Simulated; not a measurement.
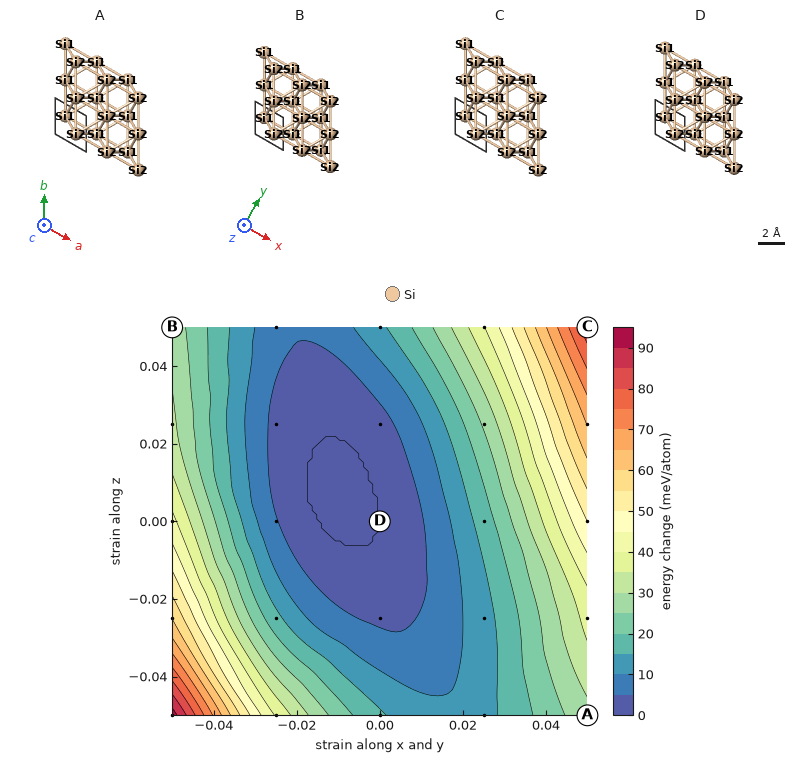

Energy scan for solid Si (P6_3/mmc), in which the cell is strained equally along x and y and separately along z, with the atoms kept at their fractional coordinates. x, y and z are the Cartesian axes of the input. The map is interpolated between the computed points (dots). The lettered frames are marked on it. Style: ball-and-stick. Shown: the cell of the calculation, repeated 3 × 3 × 2 with one cell outlined, along the c axis.

Theory: DFT r2SCAN, scalar-relativistic, plane waves, PAW. Set-up: plane-wave cutoff 500 eV; k-point mesh 24 × 24 × 10; occupations gaussian; smearing width 0.15 eV; no spin polarisation. Energies (free energies at the smearing named) are counted from the cell as listed in its source, which wasn't relaxed.

Question: Where is the lowest point of the map, and what else does it tell?

Answer: In pairs of (strain along x and y; strain along z): the lowest computed point lies at (0.000, 0.000) (0.0 meV/atom), the highest at (−0.050, −0.050) (92.6 meV/atom). The valley is tilted: raising the in-plane strain is made harder by raising the strain along z. Over the ranges scanned the energy rises more along the first axis, the in-plane strain. The pressure runs from −9.9 GPa at (0.050, 0.050) to 19.2 GPa at (−0.050, −0.050). The frames lie at A (0.050, −0.050): 28.4 meV/atom, B (−0.050, 0.050): 27.8 meV/atom, C (0.050, 0.050): 83.1 meV/atom, D (0.000, 0.000): 0.0 meV/atom.

Timing: 24 of the runs behind this (r2SCAN single point; inputs of 2 atoms) needed 9.1 to 16 s of wall time each (median 11 s), on one thread of Arm Neoverse V2. Launch command: `dft run input.yaml --threads 1 --pin off --max-ram 2560MiB --backend cpu --events-out ev --progress --plain --runs-dir out`. The hosts were shared with other jobs. The program was a development build.
